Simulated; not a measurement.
# W$_{14}$Se$_{27}$ (cell with a defect): what the fields show

Input file:

```
crystal:
  lattice:
    - [8.3024665753, -2.8760587872, 0.0]
    - [-6.6419732602, -5.7521175747, 0.0]
    - [0.0, 0.0, -15.0438319106]
  atoms:
    - { symbol: W, position: [0.3333333333, 0.6666666667, 0.25] }
    - { symbol: W, position: [0.619047619, 0.5238095238, 0.25] }
    - { symbol: W, position: [0.1904761905, 0.2380952381, 0.25] }
    - { symbol: W, position: [0.9047619048, 0.380952381, 0.25] }
    - { symbol: W, position: [0.4761904762, 0.0952380952, 0.25] }
    - { symbol: W, position: [0.0476190476, 0.8095238095, 0.25] }
    - { symbol: W, position: [0.7619047619, 0.9523809524, 0.25] }
    - { symbol: W, position: [0.0952380952, 0.619047619, 0.75] }
    - { symbol: W, position: [0.380952381, 0.4761904762, 0.75] }
    - { symbol: W, position: [0.9523809524, 0.1904761905, 0.75] }
    - { symbol: W, position: [0.6666666667, 0.3333333333, 0.75] }
    - { symbol: W, position: [0.2380952381, 0.0476190476, 0.75] }
    - { symbol: W, position: [0.8095238095, 0.7619047619, 0.75] }
    - { symbol: W, position: [0.5238095238, 0.9047619048, 0.75] }
    - { symbol: Se, position: [0.380952381, 0.4761904762, 0.1384569501] }
    - { symbol: Se, position: [0.9523809524, 0.1904761905, 0.1384569501] }
    - { symbol: Se, position: [0.6666666667, 0.3333333333, 0.1384569501] }
    - { symbol: Se, position: [0.2380952381, 0.0476190476, 0.1384569501] }
    - { symbol: Se, position: [0.8095238095, 0.7619047619, 0.1384569501] }
    - { symbol: Se, position: [0.5238095238, 0.9047619048, 0.1384569501] }
    - { symbol: Se, position: [0.3333333333, 0.6666666667, 0.6384569501] }
    - { symbol: Se, position: [0.619047619, 0.5238095238, 0.6384569501] }
    - { symbol: Se, position: [0.1904761905, 0.2380952381, 0.6384569501] }
    - { symbol: Se, position: [0.9047619048, 0.380952381, 0.6384569501] }
    - { symbol: Se, position: [0.4761904762, 0.0952380952, 0.6384569501] }
    - { symbol: Se, position: [0.0476190476, 0.8095238095, 0.6384569501] }
    - { symbol: Se, position: [0.7619047619, 0.9523809524, 0.6384569501] }
    - { symbol: Se, position: [0.0952380952, 0.619047619, 0.3615430499] }
    - { symbol: Se, position: [0.380952381, 0.4761904762, 0.3615430499] }
    - { symbol: Se, position: [0.9523809524, 0.1904761905, 0.3615430499] }
    - { symbol: Se, position: [0.6666666667, 0.3333333333, 0.3615430499] }
    - { symbol: Se, position: [0.2380952381, 0.0476190476, 0.3615430499] }
    - { symbol: Se, position: [0.8095238095, 0.7619047619, 0.3615430499] }
    - { symbol: Se, position: [0.5238095238, 0.9047619048, 0.3615430499] }
    - { symbol: Se, position: [0.3333333333, 0.6666666667, 0.8615430499] }
    - { symbol: Se, position: [0.619047619, 0.5238095238, 0.8615430499] }
    - { symbol: Se, position: [0.1904761905, 0.2380952381, 0.8615430499] }
    - { symbol: Se, position: [0.9047619048, 0.380952381, 0.8615430499] }
    - { symbol: Se, position: [0.4761904762, 0.0952380952, 0.8615430499] }
    - { symbol: Se, position: [0.0476190476, 0.8095238095, 0.8615430499] }
    - { symbol: Se, position: [0.7619047619, 0.9523809524, 0.8615430499] }
  host:
    lattice:
      - [3.3209866301, 0.0, 0.0]
      - [-1.6604933151, 2.8760587873, 0.0]
      - [0.0, 0.0, 15.0438319106]
    atoms:
      - { symbol: W, position: [0.6666666667, 0.3333333333, 0.75] }
      - { symbol: W, position: [0.3333333333, 0.6666666667, 0.25] }
      - { symbol: Se, position: [0.3333333333, 0.6666666667, 0.8615430499] }
      - { symbol: Se, position: [0.6666666667, 0.3333333333, 0.3615430499] }
      - { symbol: Se, position: [0.3333333333, 0.6666666667, 0.6384569501] }
      - { symbol: Se, position: [0.6666666667, 0.3333333333, 0.1384569501] }
basis:
  ecutwfc: 420
  xc_grid: 2
kpoints:
  mp_grid: { grid: [2, 2, 2], shift: [0.0, 0.0, 0.0] }
hamiltonian:
  xc: pbe
scf:
  occupations: { method: gaussian, width: 0.01 }
output:
  forces: true
  stress: false
  eigenvalues: true
  charged_corrections:
    defect_position: [0.0952381, 0.61904762, 0.13845695]
    epsilon: [[13.4581, 0.0, 0.0], [0.0, 13.4581, 0.0], [0.0, 0.0, 4.0466]]
  write_density: true
  write_potential: true
  elf: true
  volumetric_format: npy
relax:
  adjacent_minimum: "off"
  f_tol: 0.025
  max_steps: 45
```

Launched as:

```sh
dft run input.yaml --threads 4 --pin off --max-ram 10240MiB --backend cpu --events-out ev --progress --plain --runs-dir out
```

The fields are those of the run's last geometry, not of the input's.

The calculation used DFT PBE, scalar-relativistic, plane waves, PAW.

The density is the valence pseudo-density of a PAW calculation; it isn't the true density close to the nuclei.

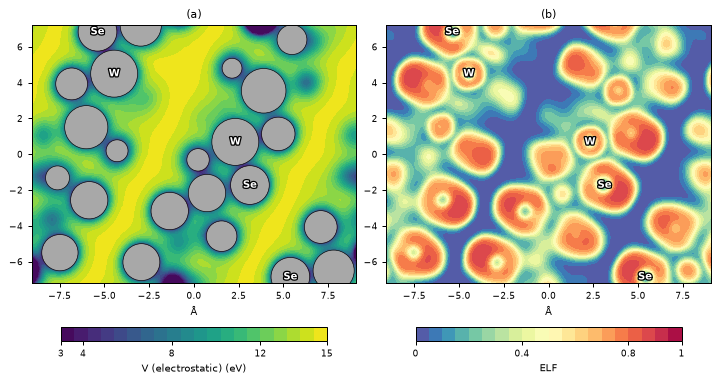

Figure 1. (a) electrostatic potential energy of an electron; (b) ELF on the (111) plane of the calculation cell. Grey discs cover the atomic cores in the potential map.

### Read the bonding off the picture.

- Atoms in the plane: W and Se.
- Atoms just off the plane (W, 0.4 Å away and Se, 0.3 Å away) can leave unmarked features too.
- W–Se (2.52 Å): the ELF is about 0.50 at the midpoint.
- W–Se (2.55 Å): the ELF is about 0.55 at the midpoint.
- The features right at W lie inside the PAW spheres, where the map follows smoothed inner orbitals and isn't to be read closely.
- Outside the cores the potential energy rises away from the atoms and is highest about 2.3 Å from the nearest atoms; its zero is arbitrary.

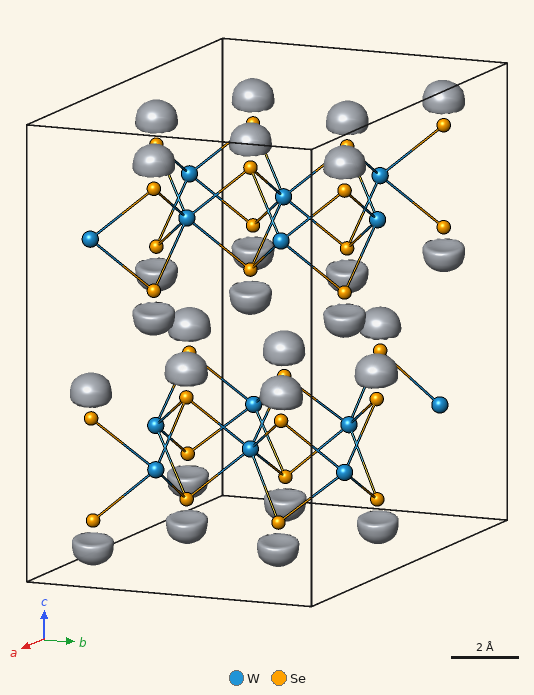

Figure 2. Isosurface of the ELF at 0.85 (grey), seen at an oblique angle. Only the valence region is drawn (cores and ρ < 0.01 e/Å³ removed). Sticks mark near contacts.

### Identify the bonds, lone pairs and shells in this picture.

The ELF exceeds this value in 27 lobes on Se, pointing away from the bonds (lone pairs), counted in one cell of 41 atoms. Regions shared between cells count once. Along the contacts the grid gives the following. W–Se (2.56 Å): the ELF is about 0.55 at the midpoint.

### Metal or insulator at this level of theory?

It is gapped, with a Kohn–Sham gap of 1.1 eV at the computed k-points (the band edges may lie off the mesh, which would make the gap smaller).

Cost: the PBE relaxation behind this (41 atoms in its input) took 4.2 min (wall time) on 4 threads of Arm Neoverse V2, with a peak memory of 6 GiB. The machine was shared, so the time is rough. The program was a development build.
